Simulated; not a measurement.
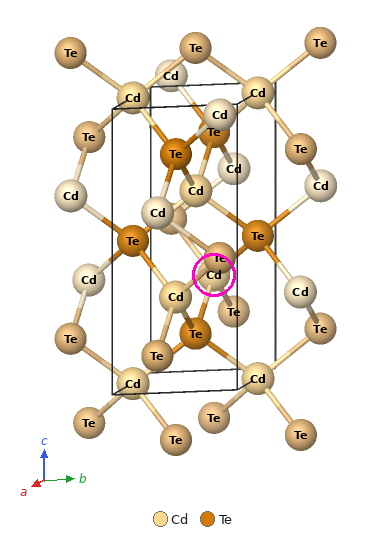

Ball-and-stick representation of a periodic structure, projected slightly off an axis. Thin lines show the unit cell, with boundary atoms drawn in all their periodic places. Neighbours across the faces are drawn wherever a bond reaches them, in fainter colours.

### What is the chemical formula?

CdTe. The cell holds 3 Cd, 3 Te, counting shared atoms by their share.

### Describe the environment of the Te atoms.

Four Cd.

### Describe the bonded network.

The bonds build a three-dimensional framework.

Provenance: a structure listed in the Materials Project. The final geometry of a relaxation with DFT PBE, scalar-relativistic, plane waves, PAW is shown.

Timing: the PBE cell relaxation behind this needed 8.1 min of wall time on one thread of Intel Xeon at 2.5 GHz (Skylake/Cascade Lake). Shared host; development build.
